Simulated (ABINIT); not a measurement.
Geometry relaxation of WS2 (part 3 of 3)

The same run, continued: WS2 (3 atoms in the cell); Kohn-Sham DFT of a periodic cell, PBEsol, JTH PAW PBE v2.0, no spin polarisation (ABINIT 10.8.3); cutoff 544.23 eV, 8×8×2 k-mesh, fermi-dirac of 0.05 eV. The structure derives from a Materials Project entry.

Geometry of the input (Å; fractional positions):
```
3.1835  0.0000  0.0000
-1.5918  2.7570  0.0000
0.0000  0.0000  16.9506
W  0.0000  0.0000  0.0000
S  0.3333  0.6667  0.0920
S  0.3333  0.6667  0.9080
```

Log, continued:
```
 Cartesian coordinates (xcart) [bohr]
 -1.91560430648344E-28  1.09773995133763E-27  4.05230676272984E-19
  6.24607409240373E-11  3.44411989501171E+00  2.94292928500392E+00
  6.24607409240373E-11  3.44411989501171E+00  2.90764779096286E+01
 Reduced coordinates (xred)
  7.41309416293608E-29  2.12485818302965E-28  1.26557832195255E-20
  3.33333333333333E-01  6.66666666666667E-01  9.19107985702263E-02
  3.33333333333333E-01  6.66666666666667E-01  9.08089201429774E-01
 Cartesian forces (fcart) [Ha/bohr]; max,rms= 2.96453E-03 1.39749E-03 (free atoms)
 -5.12501937495957E-29 -1.09399020206155E-28  2.89120579329468E-19
  5.73626021784465E-29  3.63758528717867E-29  2.96452892915413E-03
 -6.11240842885086E-30  7.30231673343680E-29 -2.96452892915413E-03
 Gradient of E wrt nuclear positions in reduced coordinates (gred)
  3.05727426378988E-28  4.12311299795515E-28 -9.25746955789828E-18
 -3.42190330442537E-28 -1.68290326447151E-29 -9.49224589228540E-02
  3.64629040635490E-29 -3.95482267150801E-28  9.49224589228540E-02
 Scale of Primitive Cell (acell) [bohr]
  5.96539064559926E+00  5.96539064549227E+00  3.20194071946325E+01
 Real space primitive translations (rprimd) [bohr]
  5.96539064559926E+00  0.00000000000000E+00  0.00000000000000E+00
 -2.98269532270594E+00  5.16617984251756E+00  0.00000000000000E+00
  0.00000000000000E+00  0.00000000000000E+00  3.20194071946325E+01
 Unitary Cell Volume (ucvol) [Bohr^3]=  9.86783085368990E+02
 Angles (23,13,12)= [degrees]
  9.00000000000000E+01  9.00000000000000E+01  1.19999999999554E+02
 Lengths [Bohr]
  5.96539064559926E+00  5.96539064549227E+00  3.20194071946325E+01
 Stress tensor in cartesian coordinates (strten) [Ha/bohr^3]
  2.52098067289488E-06 -2.59730630302715E-14  0.00000000000000E+00
 -2.59730630302715E-14  2.52098071139902E-06  0.00000000000000E+00
  0.00000000000000E+00  0.00000000000000E+00 -1.82256526878870E-05
 Total energy (etotal) [Ha]= -8.98029794322047E+01

 Difference of energy with previous step (new-old):
           Absolute (Ha)=-3.52644E-05
           Relative     =-3.92686E-07

--- Iteration: ( 5/60) Internal Cycle: (1/1)
--------------------------------------------------------------------------------

---SELF-CONSISTENT-FIELD CONVERGENCE--------------------------------------------

--- !BeginCycle
iteration_state: {dtset: 1, itime: 5, icycle: 1, }
solver: {iscf: 17, nstep: 100, nline: 4, wfoptalg: 10, }
tolerances: {tolvrs: 1.00E-09, }
...

     iter   Etot(hartree)      deltaE(h)  residm     nres2
 ETOT  1  -89.806160394864    -8.981E+01 6.690E-02 3.130E-01
 ETOT  2  -89.804358096873     1.802E-03 3.546E-05 1.633E-01
 ETOT  3  -89.803935087213     4.230E-04 1.157E-05 1.555E-02
 ETOT  4  -89.803743634428     1.915E-04 1.440E-06 6.335E-03
 ETOT  5  -89.803652544095     9.109E-05 3.794E-07 4.175E-03
 ETOT  6  -89.803501932363     1.506E-04 3.433E-07 2.522E-03
 ETOT  7  -89.803417689659     8.424E-05 2.800E-07 2.057E-03
 ETOT  8  -89.803288204836     1.295E-04 1.694E-07 1.456E-03
 ETOT  9  -89.803204874991     8.333E-05 1.998E-07 1.120E-03
 ETOT 10  -89.803127596969     7.728E-05 1.199E-07 8.210E-04
 ETOT 11  -89.803070794805     5.680E-05 7.793E-08 5.994E-04
 ETOT 12  -89.803037300940     3.349E-05 4.672E-08 4.659E-04
 ETOT 13  -89.803010591226     2.671E-05 4.551E-08 3.435E-04
 ETOT 14  -89.802989756129     2.084E-05 4.657E-08 2.118E-04
 ETOT 15  -89.802988118579     1.638E-06 5.253E-08 1.518E-04
 ETOT 16  -89.803023023591    -3.491E-05 2.008E-07 1.970E-05
 ETOT 17  -89.803041320205    -1.830E-05 4.198E-08 2.888E-06
 ETOT 18  -89.803045660882    -4.341E-06 8.265E-09 6.516E-07
 ETOT 19  -89.803045815807    -1.549E-07 1.779E-09 5.664E-07
 ETOT 20  -89.803045934551    -1.187E-07 1.719E-10 3.928E-07
 ETOT 21  -89.803046241172    -3.066E-07 2.240E-10 8.228E-08
 ETOT 22  -89.803046208221     3.295E-08 7.081E-11 7.367E-08
 ETOT 23  -89.803046220099    -1.188E-08 8.746E-12 5.394E-08
 ETOT 24  -89.803046247564    -2.746E-08 4.135E-11 2.740E-08
 ETOT 25  -89.803046275941    -2.838E-08 1.789E-10 2.401E-09
 ETOT 26  -89.803046277112    -1.171E-09 1.323E-10 1.335E-09
 ETOT 27  -89.803046276133     9.784E-10 8.069E-12 1.661E-09
 ETOT 28  -89.803046276475    -3.418E-10 8.039E-13 1.172E-09
 ETOT 29  -89.803046277472    -9.971E-10 1.905E-12 4.305E-10

 At SCF step   29       nres2   =  4.30E-10 < tolvrs=  1.00E-09 =>converged.

 Cartesian components of stress tensor (hartree/bohr^3)
  sigma(1 1)=  4.64248782E-07  sigma(3 2)=  0.00000000E+00
  sigma(2 2)=  4.64248821E-07  sigma(3 1)=  0.00000000E+00
  sigma(3 3)= -1.90401292E-07  sigma(2 1)= -2.60560194E-14

--- !ResultsGS
iteration_state: {dtset: 1, itime: 5, icycle: 1, }
comment   : Summary of ground state results
lattice_vectors:
- [  5.9515399,   0.0000000,   0.0000000, ]
- [ -2.9757700,   5.1541847,   0.0000000, ]
- [  0.0000000,   0.0000000,  32.0943474, ]
lattice_lengths: [   5.95154,    5.95154,   32.09435, ]
lattice_angles: [ 90.000,  90.000, 120.000, ] # degrees, (23, 13, 12)
lattice_volume:   9.8450489E+02
convergence: {deltae: -9.971E-10, res2:  4.305E-10, residm:  1.905E-12, diffor: null, }
etotal    :  -8.98030463E+01
entropy   :   0.00000000E+00
fermie    :  -7.44192889E-03
cartesian_stress_tensor: # hartree/bohr^3
- [  4.64248782E-07,  -2.60560194E-14,   0.00000000E+00, ]
- [ -2.60560194E-14,   4.64248821E-07,   0.00000000E+00, ]
- [  0.00000000E+00,   0.00000000E+00,  -1.90401292E-07, ]
pressure_GPa:  -7.2385E-03
xred      :
- [  1.0935E-29,   1.6550E-28,   4.6062E-20,  W]
- [  3.3333E-01,   6.6667E-01,   9.2305E-02,  S]
- [  3.3333E-01,   6.6667E-01,   9.0769E-01,  S]
cartesian_forces: # hartree/bohr
- [ -2.22443926E-28,  -2.19851426E-28,  -0.00000000E+00, ]
- [  2.63916522E-28,   5.44186697E-28,  -3.96297126E-05, ]
- [ -4.14725964E-29,  -3.24335272E-28,   3.96297126E-05, ]
force_length_stats: {min:   3.12755415E-28, max:   3.96297126E-05, mean:   2.64198084E-05, }
...

 Integrated electronic density in atomic spheres:
 ------------------------------------------------
 Atom  Sphere_radius  Integrated_density
    1        2.41189         11.76196310
    2        1.90380          3.61056695
    3        1.90380          3.61056695

---OUTPUT-----------------------------------------------------------------------

 Cartesian coordinates (xcart) [bohr]
 -4.27411749372836E-28  8.53017247836719E-28  1.47834014049454E-18
  6.23162641573897E-11  3.43612316463250E+00  2.96248370796903E+00
  6.23162641573897E-11  3.43612316463250E+00  2.91318636517260E+01
 Reduced coordinates (xred)
  1.09346470575155E-29  1.65499936404434E-28  4.60623213155311E-20
  3.33333333333333E-01  6.66666666666667E-01  9.23054665909612E-02
  3.33333333333333E-01  6.66666666666667E-01  9.07694533409039E-01
 Cartesian forces (fcart) [Ha/bohr]; max,rms= 3.96297E-05 1.86816E-05 (free atoms)
 -2.22443925961972E-28 -2.19851425658377E-28 -0.00000000000000E+00
  2.63916522327763E-28  5.44186697179401E-28 -3.96297125648276E-05
 -4.14725963657914E-29 -3.24335271521023E-28  3.96297125648276E-05
 Gradient of E wrt nuclear positions in reduced coordinates (gred)
  1.32388390138424E-27  4.71212914052018E-28  0.00000000000000E+00
 -1.57070971350673E-27 -2.01948391736579E-27  1.27188976082044E-03
  2.46825812122485E-28  1.54827100331377E-27 -1.27188976082044E-03
 Scale of Primitive Cell (acell) [bohr]
  5.95153990228785E+00  5.95153990218111E+00  3.20943473596950E+01
 Real space primitive translations (rprimd) [bohr]
  5.95153990228785E+00  0.00000000000000E+00  0.00000000000000E+00
 -2.97576995105045E+00  5.15418474694875E+00  0.00000000000000E+00
  0.00000000000000E+00  0.00000000000000E+00  3.20943473596950E+01
 Unitary Cell Volume (ucvol) [Bohr^3]=  9.84504894904157E+02
 Angles (23,13,12)= [degrees]
  9.00000000000000E+01  9.00000000000000E+01  1.19999999999554E+02
 Lengths [Bohr]
  5.95153990228785E+00  5.95153990218111E+00  3.20943473596950E+01
 Stress tensor in cartesian coordinates (strten) [Ha/bohr^3]
  4.64248782334944E-07 -2.60560194151833E-14  0.00000000000000E+00
 -2.60560194151833E-14  4.64248820962682E-07  0.00000000000000E+00
  0.00000000000000E+00  0.00000000000000E+00 -1.90401292488561E-07
 Total energy (etotal) [Ha]= -8.98030462774720E+01

 Difference of energy with previous step (new-old):
           Absolute (Ha)=-6.68453E-05
           Relative     =-7.44354E-07

 At Broyd/MD step   5, gradients are converged :
  max grad (force/stress) = 4.6425E-05 < tolmxf= 5.0000E-05 ha/bohr (free atoms)

================================================================================

 ----iterations are completed or convergence reached----

 Mean square residual over all n,k,spin=   58.342E-15; max=  19.045E-13
 reduced coordinates (array xred) for    3 atoms
       0.000000000000      0.000000000000      0.000000000000
       0.333333333333      0.666666666667      0.092305466591
       0.333333333333      0.666666666667      0.907694533409
 rms dE/dt=  5.9957E-04; max dE/dt=  1.2719E-03; dE/dt below (all hartree)
    1       0.000000000000      0.000000000000      0.000000000000
    2      -0.000000000000     -0.000000000000      0.001271889761
    3       0.000000000000      0.000000000000     -0.001271889761

 cartesian coordinates (angstrom) at end:
    1     -0.00000000000000     0.00000000000000     0.00000000000000
    2      0.00000000003298     1.81831807134585     1.56767886486510
    3      0.00000000003298     1.81831807134585    15.41591834516849

 cartesian forces (hartree/bohr) at end:
    1     -0.00000000000000    -0.00000000000000    -0.00000000000000
    2      0.00000000000000     0.00000000000000    -0.00003962971256
    3     -0.00000000000000    -0.00000000000000     0.00003962971256
 frms,max,avg= 1.8681626E-05 3.9629713E-05   0.000E+00  0.000E+00  0.000E+00 h/b

 cartesian forces (eV/Angstrom) at end:
    1     -0.00000000000000    -0.00000000000000    -0.00000000000000
    2      0.00000000000000     0.00000000000000    -0.00203784175496
    3     -0.00000000000000    -0.00000000000000     0.00203784175496
 frms,max,avg= 9.6064782E-04 2.0378418E-03   0.000E+00  0.000E+00  0.000E+00 e/A
 length scales=  5.951539902288  5.951539902181 32.094347359695 bohr
              =  3.149419283934  3.149419283878 16.983597210034 angstroms
 Fermi (or HOMO) energy (hartree) =  -0.00744   Average Vxc (hartree)=  -0.17236
 Eigenvalues (hartree) for nkpt=  20  k points:
 kpt#   1, nband= 17, wtk=  0.00781, kpt=  0.0000  0.0000  0.0000 (reduced coord)
  -2.76083   -1.44737   -1.44042   -1.44042   -0.59032   -0.52802   -0.28149   -0.14765
  -0.14765   -0.12320   -0.10049   -0.10049   -0.04783    0.06633    0.06633    0.07264
   0.07264
      occupation numbers for kpt#   1
   2.00000    2.00000    2.00000    2.00000    2.00000    2.00000    2.00000    2.00000
   2.00000    2.00000    2.00000    2.00000    2.00000    0.00000    0.00000    0.00000
   0.00000
 prteigrs : prtvol=0 or 1, do not print more k-points.

--- !EnergyTerms
iteration_state     : {dtset: 1, itime: 5, icycle: 1, }
comment             : Components of total free energy in Hartree
kinetic             :  1.58177307586777E+01
hartree             :  2.23033398396806E+02
xc                  : -1.49681806108686E+01
Ewald energy        :  1.45195919506088E+02
psp_core            :  1.41400718914839E+00
local_psp           : -4.67744139492781E+02
PAW spherical_terms :  7.44820948415180E+00
internal            : -8.98030547687772E+01
'-kT*entropy'       : -2.66794104972074E-12
total_energy        : -8.98030547687799E+01
total_energy_eV     : -2.44366560938226E+03
...

--- !EnergyTermsDC
iteration_state     : {dtset: 1, itime: 5, icycle: 1, }
comment             : '"Double-counting" decomposition of free energy'
band_energy         : -1.85588911879956E+01
Ewald energy        :  1.45195919506088E+02
psp_core            :  1.41400718914839E+00
xc_dc               : -2.26111541088913E+02
PAW spherical_terms :  8.25745930420340E+00
internal            : -8.98030462774693E+01
'-kT*entropy'       : -2.66794104972074E-12
total_energy_dc     : -8.98030462774720E+01
total_energy_dc_eV  : -2.44366537832200E+03
...

--- !EnergyTermsWithPAWCore
iteration_state     : {dtset: 1, itime: 5, icycle: 1, }
comment             : 'Components of total free energy, including PAW core contributions'
Total energy        : -1.69354889071403E+04
Total energy DC     : -1.69354888986490E+04
Total energy (eV)   : -4.60838129916723E+05
Total energy DC (eV): -4.60838129685662E+05
...

 rms coord change=  1.4376E-04   atom, delta coord (reduced):
     1        0.000000000000      0.000000000000      0.000000000000
     2        0.000000000000      0.000000000000      0.000304956589
     3        0.000000000000      0.000000000000     -0.000304956589

 Cartesian components of stress tensor (hartree/bohr^3)
  sigma(1 1)=  4.64248782E-07  sigma(3 2)=  0.00000000E+00
  sigma(2 2)=  4.64248821E-07  sigma(3 1)=  0.00000000E+00
  sigma(3 3)= -1.90401292E-07  sigma(2 1)= -2.60560194E-14

-Cartesian components of stress tensor (GPa)         [Pressure= -7.2385E-03 GPa]
- sigma(1 1)=  1.36586707E-02  sigma(3 2)=  0.00000000E+00
- sigma(2 2)=  1.36586719E-02  sigma(3 1)=  0.00000000E+00
- sigma(3 3)= -5.60179943E-03  sigma(2 1)= -7.66594558E-10

== END DATASET(S) ==============================================================
================================================================================

 -outvars: echo values of variables after computation  --------
            acell      5.9515399023E+00  5.9515399022E+00  3.2094347360E+01 Bohr
           etotal     -8.9803046277E+01
            fcart     -2.2244392596E-28 -2.1985142566E-28 -0.0000000000E+00
                       2.6391652233E-28  5.4418669718E-28 -3.9629712565E-05
                      -4.1472596366E-29 -3.2433527152E-28  3.9629712565E-05
            rprim      1.0000000000E+00  0.0000000000E+00  0.0000000000E+00
                      -4.9999999999E-01  8.6602540379E-01  0.0000000000E+00
                       0.0000000000E+00  0.0000000000E+00  1.0000000000E+00
           strten      4.6424878233E-07  4.6424882096E-07 -1.9040129249E-07
                       0.0000000000E+00  0.0000000000E+00 -2.6056019415E-14
           xangst     -2.2617655729E-28  4.5139728776E-28  7.8230391178E-19
                       3.2976346838E-11  1.8183180713E+00  1.5676788649E+00
                       3.2976346838E-11  1.8183180713E+00  1.5415918345E+01
             xred      1.0934647058E-29  1.6549993640E-28  4.6062321316E-20
                       3.3333333333E-01  6.6666666667E-01  9.2305466591E-02
                       3.3333333333E-01  6.6666666667E-01  9.0769453341E-01
 Calculation completed.
```

Trajectory as extended XYZ (Å, eV, eV/Å), 5 frames, from step=0 to step=4:
```
3
Lattice="3.1835 0.0000 0.0000 -1.5918 2.7570 0.0000 0.0000 0.0000 16.9506" Properties=species:S:1:pos:R:3:forces:R:3 step=0 energy=-2443.65303
W     0.0000    0.0000    0.0000    0.0000   0.0000   0.0000
S     0.0000    1.8380    1.5595    0.0000   0.0000  -0.0867
S     0.0000    1.8380   15.3911    0.0000   0.0000   0.0867
3
Lattice="3.1795 0.0000 0.0000 -1.5897 2.7535 0.0000 0.0000 0.0000 16.9459" Properties=species:S:1:pos:R:3:forces:R:3 step=1 energy=-2443.65602
W     0.0000    0.0000    0.0000    0.0000   0.0000   0.0000
S     0.0000    1.8357    1.5581    0.0000   0.0000  -0.0315
S     0.0000    1.8357   15.3878    0.0000   0.0000   0.0315
3
Lattice="3.1592 0.0000 0.0000 -1.5796 2.7360 0.0000 0.0000 0.0000 16.9351" Properties=species:S:1:pos:R:3:forces:R:3 step=2 energy=-2443.66260
W     0.0000    0.0000    0.0000    0.0000   0.0000   0.0000
S     0.0000    1.8240    1.5550    0.0000   0.0000   0.1823
S     0.0000    1.8240   15.3801    0.0000   0.0000  -0.1823
3
Lattice="3.1567 0.0000 0.0000 -1.5784 2.7338 0.0000 0.0000 0.0000 16.9439" Properties=species:S:1:pos:R:3:forces:R:3 step=3 energy=-2443.66356
W     0.0000    0.0000    0.0000    0.0000   0.0000   0.0000
S     0.0000    1.8225    1.5573    0.0000   0.0000   0.1524
S     0.0000    1.8225   15.3866    0.0000   0.0000  -0.1524
3
Lattice="3.1494 0.0000 0.0000 -1.5747 2.7275 0.0000 0.0000 0.0000 16.9836" Properties=species:S:1:pos:R:3:forces:R:3 step=4 energy=-2443.66538
W     0.0000    0.0000    0.0000    0.0000   0.0000   0.0000
S     0.0000    1.8183    1.5677    0.0000   0.0000  -0.0020
S     0.0000    1.8183   15.4159    0.0000   0.0000   0.0020
```

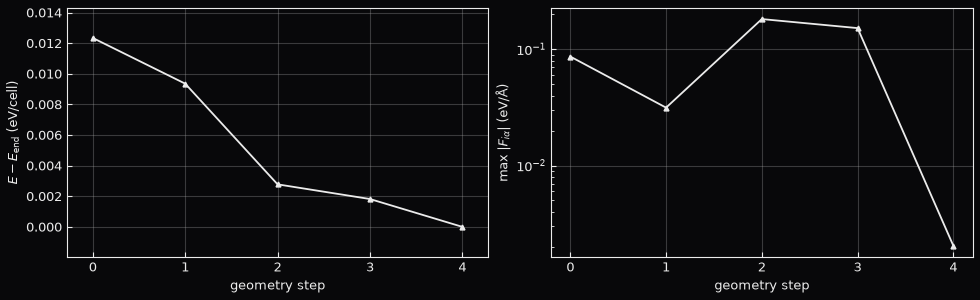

**Figure 1.** Progress of the relaxation, step by step (steps are counted from 0).

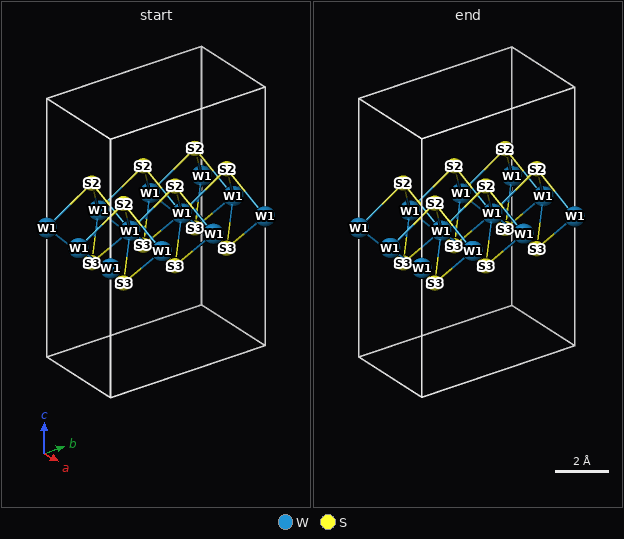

**Figure 2.** Before (left) and after (right) the relaxation, at one scale (ball-and-stick view of the 2 × 3 repeat of the cell, with the vacuum cut short, seen slightly off an axis). Over 4 geometry steps the energy falls by 12.3 meV per cell of the calculation. The largest force component goes from 0.087 to 0.002 eV/Å. The largest moves relative to the cell, 0.008 Å, are those of S2 and S3. W stays in place. In the plane the drawn cell goes a 6.367 → 6.299 Å (−1.1 %), b 9.551 → 9.448 Å (−1.1 %). Distances before and after: W1–S2 2.410 → 2.401 Å. The space group stays P-6m2 (No. 187). (Atoms are counted from 1 in the order of the input.)

The PBEsol cell relaxation behind this (3 atoms in its input) took 8.4 min (wall time) on one thread of Intel Xeon 6975P-C (Granite Rapids). Command: `abinit run.abi > log 2>&1`. The host was shared with other jobs, which can slow a run.
